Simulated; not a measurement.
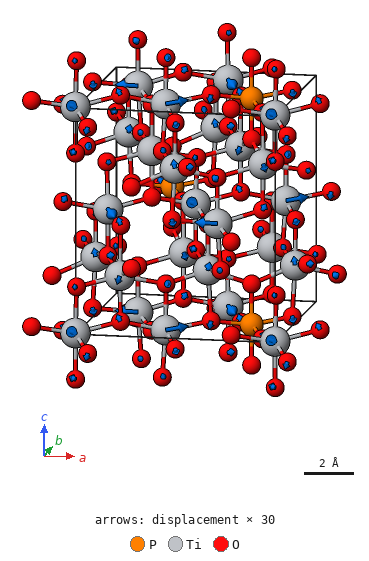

A relaxation of a defect cell of composition Ti9PO20 (cell charge +1). The starting structure is drawn; blue arrows show the displacements, 30 times their true length.

A ball-and-stick model of the conventional cell (2 times the calculation's cell), seen slightly off an axis. Lengths and directions refer to the drawn axes.

Level of theory: DFT PBEsol, scalar-relativistic, plane waves, PAW. Set-up: plane-wave cutoff 420 eV; k-point mesh 2 × 2 × 2; occupations gaussian; smearing width 0.02 eV; mesh shifted by (0.5, 0.5, 0.5); no spin polarisation; atoms relaxed in a fixed cell; force threshold 0.03 eV/Å; at most 40 steps.

Q: Which element moves most?

A: Titanium: up to 0.034 Å, against 0.013 Å for oxygen.

Q: What did the optimiser do to the structure, and how much energy did it gain?

A: The energy falls by 20.5 meV per cell of the calculation in 6 geometry steps. The largest force component goes from 0.23 to 0.013 eV/Å. The largest moves, 0.034 Å, are those of Ti atoms. By element the largest moves are Ti 0.034 Å, O 0.013 Å. P stays in place. The cell stays as it was. Near-neighbour distances that change, for instance: O–Ti 1.971 → 1.931 Å, O–Ti 1.994 → 2.033 Å, O–Ti 2.160 → 2.185 Å, O–Ti 1.933 → 1.910 Å. Cost: 50 s on 8 threads of Arm Neoverse N1 (shared host), peak memory 1.1 GiB.

Limits of the set-up: the periodic images lie only 7.6 Å apart, so the values are limited by the cell's size; the cell is charged, on a uniform background, and energies carry no finite-size correction.
